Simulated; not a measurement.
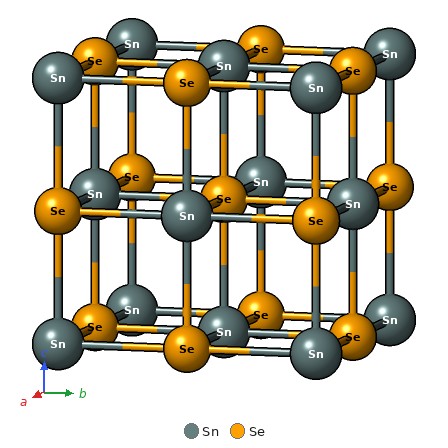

System: SnSe, space group Fm-3m (No. 225). The picture shows the cell.

Structure:
```yaml
crystal:
  lattice:
    - [5.89330, 0.00000, 0.00000]
    - [0.00000, -5.89330, 0.00000]
    - [0.00000, 0.00000, -5.89330]
  atoms:
    - { symbol: Sn, position: [0.00000, 0.00000, 0.00000] }
    - { symbol: Sn, position: [0.50000, 0.50000, 0.00000] }
    - { symbol: Sn, position: [0.50000, 0.00000, 0.50000] }
    - { symbol: Sn, position: [0.00000, 0.50000, 0.50000] }
    - { symbol: Se, position: [0.50000, 0.00000, 0.00000] }
    - { symbol: Se, position: [0.00000, 0.50000, 0.00000] }
    - { symbol: Se, position: [0.00000, 0.00000, 0.50000] }
    - { symbol: Se, position: [0.50000, 0.50000, 0.50000] }
```

Calculation: one atom of a crystal moved along a line, all else fixed, by plane-wave density functional theory with PAW datasets, free energies less that of the undisturbed cell, pressure positive in compression; scalar-relativistic. Level: LDA, no spin polarisation.

wave cutoff 420 eV; k mesh 6×6×6; occupations Gaussian; smearing width 0.05 eV; k shift (0, 0, 0) (mesh steps); start relaxed; moved atom 5; direction (0.7071, 0.7071, 0) (Cartesian unit vector).

The points at displacement −0.3, 0.15 and 0.45 follow from computed ones by symmetry.

What does the calculation give for the energy change, force along the direction (sum over moved atoms) and pressure against displacement? The displacement takes the values −0.450, −0.300, −0.150, 0.000, 0.150, 0.300, 0.375, 0.450 Å.

The energy rises on both sides of the starting structure, which is therefore the lowest of these points. The energy change is 0.2130 eV/cell at displacement −0.450 Å and 0.2130 eV/cell at 0.450 Å; the lowest computed point is at displacement 0.000 Å (0.0000 eV/cell), in a single well. The force along the direction (sum over moved atoms) falls from 1.23 eV/Å at displacement −0.450 Å to −1.23 eV/Å at 0.450 Å, and changes sign near 0.00 Å. The pressure goes from 1.028 GPa at displacement −0.450 Å to 1.028 GPa at 0.450 Å, not monotonically, with a low of 0.071 GPa at 0.000 Å. The harmonic force constant k (E = k x²/2 near the start) is 1.32 eV/Å².

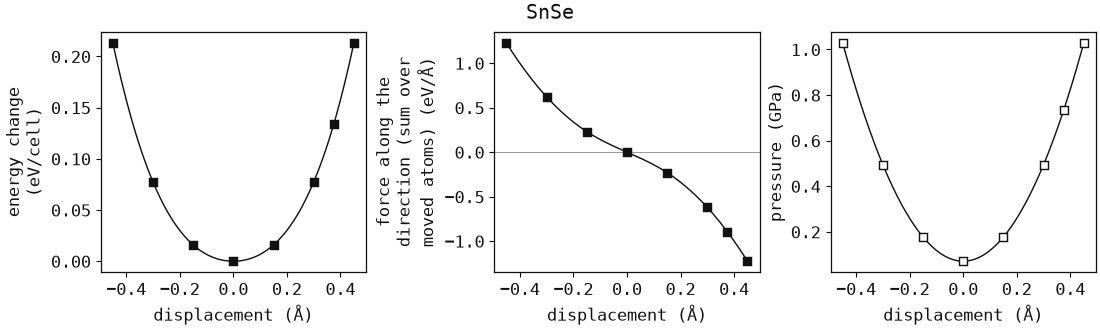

Time and hardware: 5 of the runs behind this (LDA single point; inputs of 8 atoms) took 39 s to 2.1 min of wall time each (median 2 min), on one thread of Intel Xeon at 2.5 GHz (Skylake/Cascade Lake). Launch command: `dft run input.yaml --threads 1 --pin off --max-ram 2560MiB --backend cpu --events-out ev --progress --plain --runs-dir out`. The hosts were shared, so the times are rough. The program was a development build.
